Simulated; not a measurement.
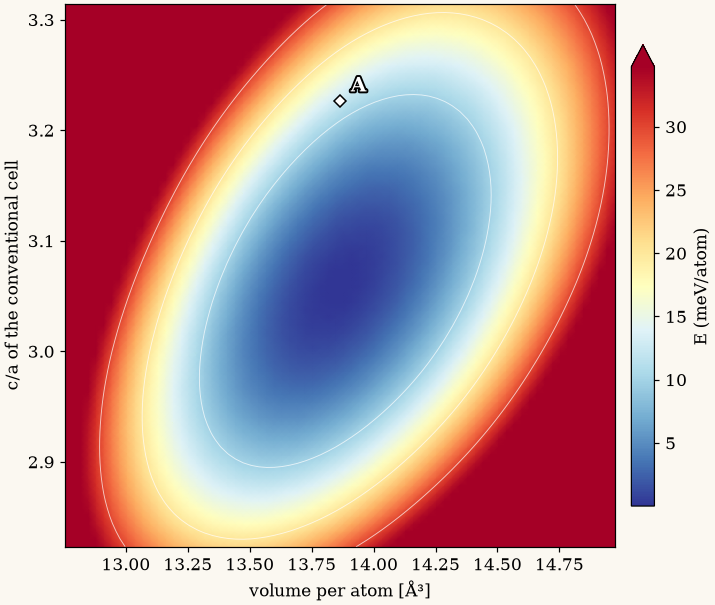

SnO2 (P6_3/mmc, No. 194; 6 atoms in the cell). 
- The energy is mapped over volume and the cell's shape.
- First axis: volume per atom. Second axis: c/a of the conventional cell.
- Nothing is relaxed (fractional coordinates fixed).
- The scan uses a 7 × 7 grid.
- Points are written as (first, second).
- All energies are given in meV/atom relative to the lowest grid point.
- Computed with an electronic-structure code, DFT LDA+D3(BJ), scalar-relativistic, plane waves, PAW. Settings: cutoff 520 eV, k-mesh 12×12×4 in the order of the run's cell vectors, gaussian smearing 0.05 eV, no spin polarisation.

The picture shows a smooth colour map with a few white contour lines, one colour for all values above the top of the scale, the point A. Between grid points the surface is interpolated.

> Which way does the force act at A, and how strong is it?

A, at (13.865 Å³, 3.227), is not a stationary point. The computed force is 22 meV/atom for each Å³ towards larger values of volume per atom and 145 meV/atom for each unit towards smaller values of c/a of the conventional cell.

The run behind this (6 atoms in its input) needed 18 min on one thread of Arm Neoverse N1. Command: `dft run input.yaml --threads 1 --pin off --max-ram 2048MiB --backend cpu --events-out ev --progress --plain --runs-dir out`. The host was shared with other jobs. The program was a development build.
